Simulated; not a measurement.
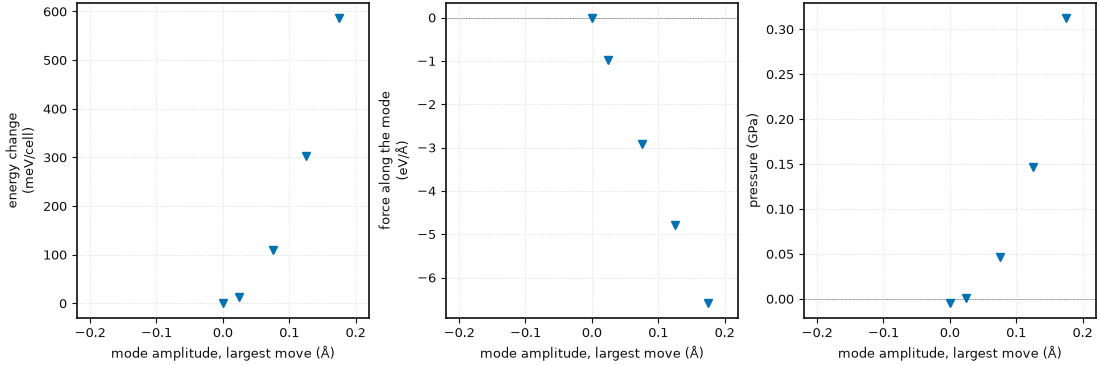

The figure shows the energy change, force along the mode and pressure against mode amplitude for Si₂Mo, space group P6_222 (No. 180).

Structure:
```
CELL_PARAMETERS angstrom
4.57444 0.00000 0.00000
-2.28722 3.96158 0.00000
0.00000 0.00000 6.56656
ATOMIC_POSITIONS crystal
Si 0.16417 0.83583 0.83333
Si 0.32834 0.16417 0.16667
Si 0.83583 0.67166 0.50000
Si 0.83583 0.16417 0.83333
Si 0.67166 0.83583 0.16667
Si 0.16417 0.32834 0.50000
Mo 0.50000 0.00000 0.50000
Mo 0.00000 0.50000 0.16667
Mo 0.50000 0.50000 0.83333
```

Displacement pattern for amplitude 1 (x, y, z for each atom, in the order of the cell):
```csv
atom,x,y,z
Si1,0.87,-0.50,0.00
Si2,-0.87,-0.50,0.00
Si3,0.00,1.00,0.00
Si4,0.87,-0.50,0.00
Si5,-0.87,-0.50,0.00
Si6,0.00,1.00,0.00
Mo7,0.00,0.63,0.00
Mo8,-0.55,-0.32,0.00
Mo9,0.55,-0.32,0.00
```

Method: a normal mode of the cell frozen into a crystal at growing amplitude, by plane-wave density functional theory with PAW datasets, free energies less that of the undisturbed cell, pressure positive in compression; scalar-relativistic. Level: PBEsol, no spin polarisation.

```json
{"setting": "wave cutoff", "value": "420 eV"}
{"setting": "k mesh", "value": "12×12×6"}
{"setting": "occupations", "value": "Gaussian"}
{"setting": "smearing width", "value": "0.15 eV"}
{"setting": "k shift", "value": "(0, 0, 0) (mesh steps)"}
{"setting": "start", "value": "relaxed"}
```

The points at mode amplitude −0.15, −0.05, 0.1 and 0.2 follow from computed ones by symmetry.

The points at mode amplitude −0.200 Å, −0.150 Å, −0.100 Å, −0.050 Å, 0.050 Å, 0.100 Å, 0.150 Å and 0.200 Å are left out of the plot. What values does the calculation give there?

```tsv
mode amplitude, largest move (Å)	energy change (meV/cell)	force along the mode (eV/Å)	pressure (GPa)
-0.200	763.1	7.4	0.426
-0.150	433.6	5.7	0.221
-0.100	194.0	3.9	0.090
-0.050	48.7	1.9	0.018
0.050	48.7	-1.9	0.018
0.100	194.0	-3.9	0.090
0.150	433.6	-5.7	0.221
0.200	763.1	-7.4	0.426
```

Run times: 9 of the runs behind this (PBEsol single point; inputs of 9 atoms) took 20 to 34 s of wall time each (median 20 s), on 2 threads of Arm Neoverse V2 or Intel Xeon at 2.5 GHz (Skylake/Cascade Lake). Launch command: `dft run input.yaml --threads 2 --pin off --max-ram 5120MiB --backend cpu --events-out ev --progress --plain --runs-dir out`. The hosts were shared, so the times are rough. The program was a development build.
